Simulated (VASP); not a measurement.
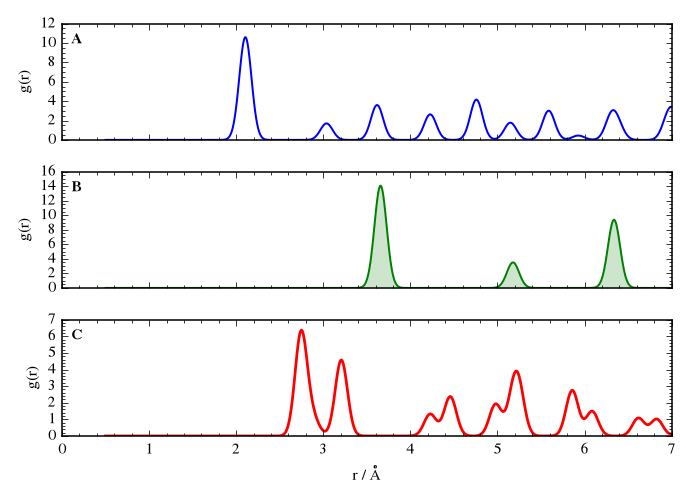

Element-resolved g(r), computed from the atomic positions of SnO2, each distance broadened by a Gaussian of σ = 0.07 Å. It is based on a cell listed in the Materials Project, as set up for an electronic-structure calculation.

```
Sn O
1.0
     5.17526    0.00000    0.00000
     0.00000    5.17526    0.00000
     0.00000    0.00000    5.17526
Sn O
4 8
Direct
  0.00000 0.00000 0.00000
  0.50000 0.00000 0.50000
  0.50000 0.50000 0.00000
  0.00000 0.50000 0.50000
  0.66110 0.83890 0.16110
  0.83890 0.16110 0.66110
  0.16110 0.66110 0.83890
  0.33890 0.33890 0.33890
  0.66110 0.66110 0.66110
  0.83890 0.33890 0.16110
  0.16110 0.83890 0.33890
  0.33890 0.16110 0.83890
```

### Which pair of elements belongs to which panel?

panel A is Sn–O (first distance 2.11 Å); panel B is Sn–Sn (first distance 3.66 Å); panel C is O–O (first distance 2.75 Å).

### Tabulate the first and second shells, merging distances less than 0.12 Å apart and averaging over sites.

```
 pair  first shell (Å)  neighbours in it  second shell (Å)  neighbours in the second
 Sn–O             2.11        6 O per Sn              3.04                         2
Sn–Sn             3.66      12 Sn per Sn              5.18                         6
  O–O             2.75         6 O per O              2.89                         1
```

The PBE single point behind this (12 atoms in its input) took 70 s (wall time) on one MPI rank of Intel Xeon 6975P-C (Granite Rapids). Command: `mpirun -np 1 vasp_std > vasp.out`. The host was shared with other jobs, which can slow a run.
